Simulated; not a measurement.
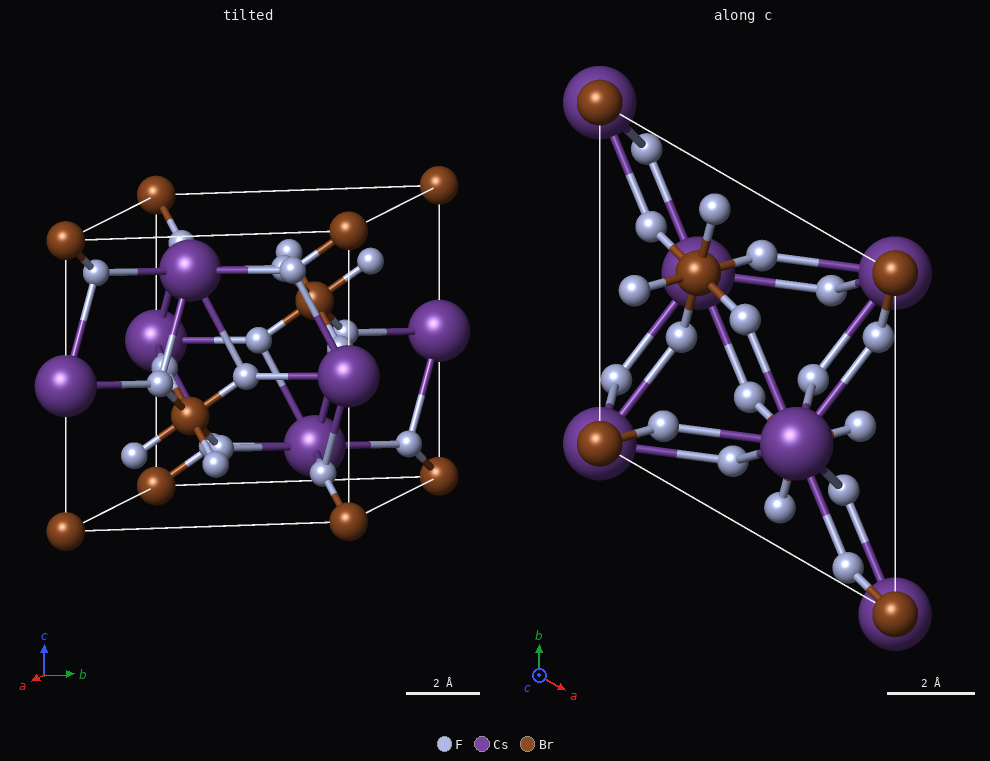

A ball-and-stick rendering, viewed slightly off an axis and along the c axis. The conventional unit cell is outlined; an atom on or near a face, edge or corner is repeated at each equivalent position. Cell: a = 7.93 Å, b = 7.93 Å, c = 8.09 Å, α = 90.00°, β = 90.00°, γ = 120.00°.

Its origin is a structure as deposited in the Crystallography Open Database, scaled to 104.9 % of the listed volume. The atoms were relaxed in a fixed cell with DFT, PAW plane waves, PBE.

Question: Describe the arrangement of the atoms.

Answer: Its composition is CsBrF$_{6}$. The space group is R-3 (No. 148); the lattice is rhombohedral (trigonal R). Atoms per cell: 24 (3 Cs, 3 Br, 18 F). The coordination, counted out to bonding distance, is Cs 12, Br 6 and F 3.

All computed values are from DFT, PAW plane waves, PBE. Settings: a cutoff energy of 420 eV, k-points about 0.30 Å⁻¹ apart, Fermi-Dirac smearing of 0.1 eV, no spin polarisation.

Question: Metal or not?

Answer: An insulator at this level, with a gap of 4.00 eV on the k-mesh.

Question: What are the atomic charges by Bader's partition?

Answer: Cs +0.96 e; Br +2.31 e; F -0.54 e.

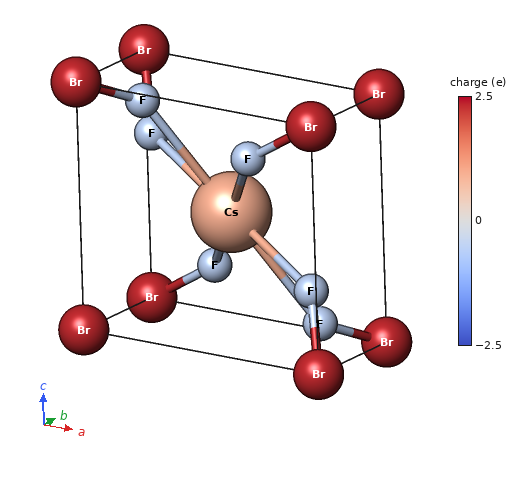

The atoms coloured by those charges. The run's cell of 8 atoms is drawn, so axes and origin can differ from the first picture.

Question: Are forces and stress small enough to call this relaxed?

Answer: No. All forces vanish to within 0.01 eV/Å. The pressure is 1.2 GPa, so the cell would expand.

Run time: the run behind this (8 atoms in its input) needed 62 s (wall time) on 2 threads of AMD EPYC 7R43 (Zen 3), with a peak memory of 0.5 GiB. The command was `dft run input.yaml --threads 2 --pin off --max-ram 2560MiB --backend cpu --events-out ev --progress --plain --runs-dir out`. The host was shared, and the program was a development build.
